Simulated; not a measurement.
Structure data:

```
In Ga N
1.0
    10.04237    0.00000    0.00000
     0.00000    5.79317    0.00000
     0.00000    0.00000    5.41120
In Ga N
4 8 12
Cartesian
  0.0000 3.9078 2.6511
  0.0000 1.8853 5.3567
  5.0212 1.0112 2.6511
  5.0212 4.7819 5.3567
  6.7324 3.8430 2.6654
  8.3312 0.9465 2.6654
  8.3312 4.8467 5.3710
  6.7324 1.9501 5.3710
  1.7112 0.9465 2.6654
  3.3100 3.8430 2.6654
  3.3100 1.9501 5.3710
  1.7112 4.8467 5.3710
  6.8287 3.7872 4.6485
  8.2349 0.8907 4.6485
  8.2349 4.9025 1.9429
  6.8287 2.0059 1.9429
  0.0000 4.0097 4.8421
  0.0000 1.7834 2.1365
  1.8075 0.8907 4.6485
  3.2137 3.7872 4.6485
  3.2137 2.0059 1.9429
  1.8075 4.9025 1.9429
  5.0212 1.1132 4.8421
  5.0212 4.6800 2.1365
```

**Characterise the structure given above.**

The structure is one of InGa₂N₃. Space group Cmc2_1 (No. 36), lattice base-centred orthorhombic. Cell content: 4 In, 8 Ga, 12 N, that is 4 formula units. Each In atom has four N in a tetrahedral arrangement at 2.18 to 2.19 Å around it. The neighbours of Ga are four N in a tetrahedral arrangement at 1.98 to 1.99 Å. N takes two kinds of site: 8b with three Ga and one In in a distorted tetrahedral arrangement (1.98 to 1.99 Å to Ga, 2.18 Å to In); 4a with two In and two Ga in a distorted tetrahedral arrangement (2.19 Å to In, 1.98 Å to Ga). The bonds build a three-dimensional framework.

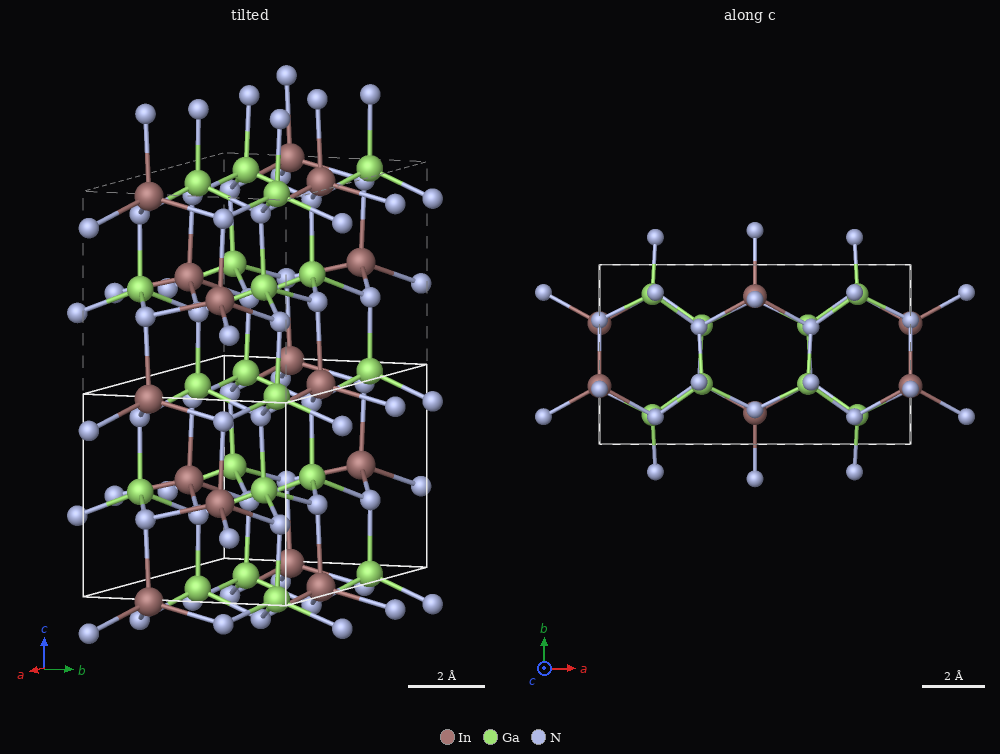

Drawn in the ball-and-stick manner and seen slightly off an axis and along the c axis. Shown are 1×1×2 repeats of the conventional unit cell, one of them outlined in solid lines. A few atoms beyond the faces are included.

The cell started as a structure listed in the Materials Project. Earlier steps of the study may have refined or changed the cell and positions. The program was used for an electronic-structure calculation on it.

Run time: the run behind this (12 atoms in its input, 2 SCF iterations) needed 2 min of wall time on 2 threads of Intel Xeon at 2.5 GHz (Skylake/Cascade Lake), with a peak memory of 0.7 GiB. Launch command: `dft run input.yaml --threads 2 --pin off --max-ram 5120MiB --backend cpu --events-out ev --progress --plain --runs-dir out`. The host was shared with other jobs. The program was a development build.
